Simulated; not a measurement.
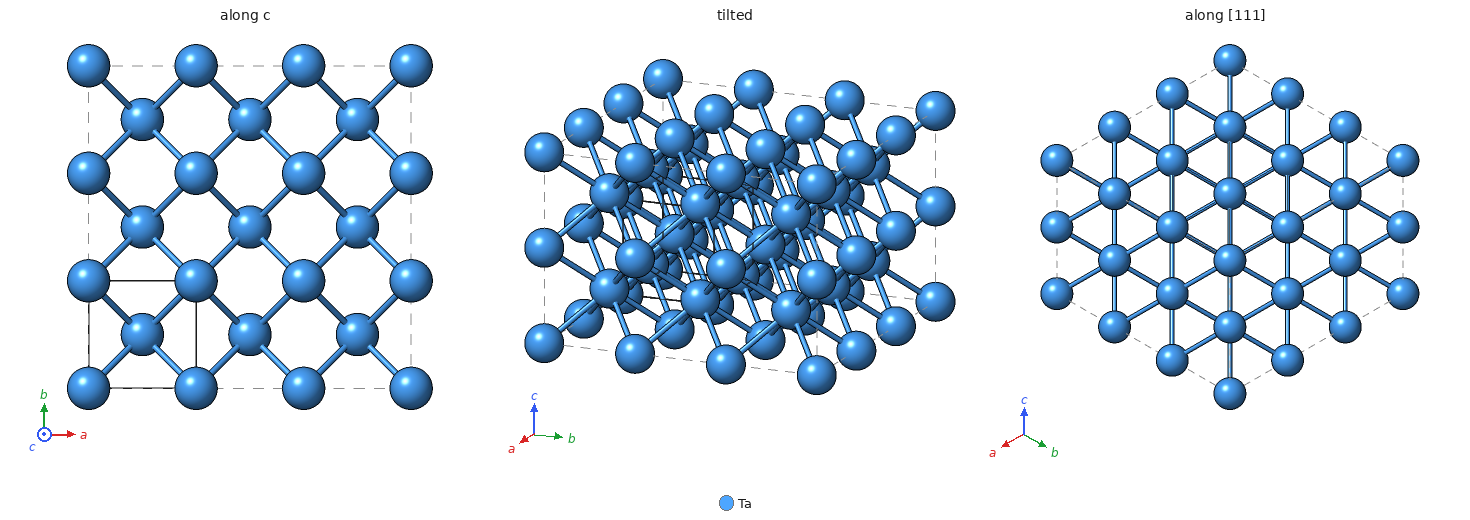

The image is a ball-and-stick drawing of a crystal, viewed along the c axis, slightly off an axis and along [111]. A 3×3×2 array of cells is drawn; the conventional unit cell has the solid edges. Cell: a = 3.285 Å, b = 3.285 Å, c = 3.285 Å, α = 90.00°, β = 90.00°, γ = 90.00°.

The element is tantalum. It is body-centred cubic, space group Im-3m (No. 229). The prototype is body-centred cubic (W type). The cell holds two atoms. Each Ta has eight Ta in a cubic arrangement at about 2.8 Å. Some metal-metal contacts may not be counted. The bonds build a three-dimensional framework.

It goes back to a structure based on an entry of the Crystallography Open Database. The cell was then strained or its atoms displaced on purpose. The program was used for an electronic-structure calculation on it.

At this level of theory the cell isn't at rest (compressed, at 6 GPa), so its distances can differ from those at equilibrium, the more so the softer the solid.

Cost: a run of the PBE single point behind this took 1.5 s of wall time on one thread of Intel Xeon 6975P-C (Granite Rapids). Command: `dft run input.yaml --threads 1 --pin off --max-ram 2560MiB --backend cpu --events-out ev --progress --plain --runs-dir out`. The host was shared, so the time is rough. The program was a development build.
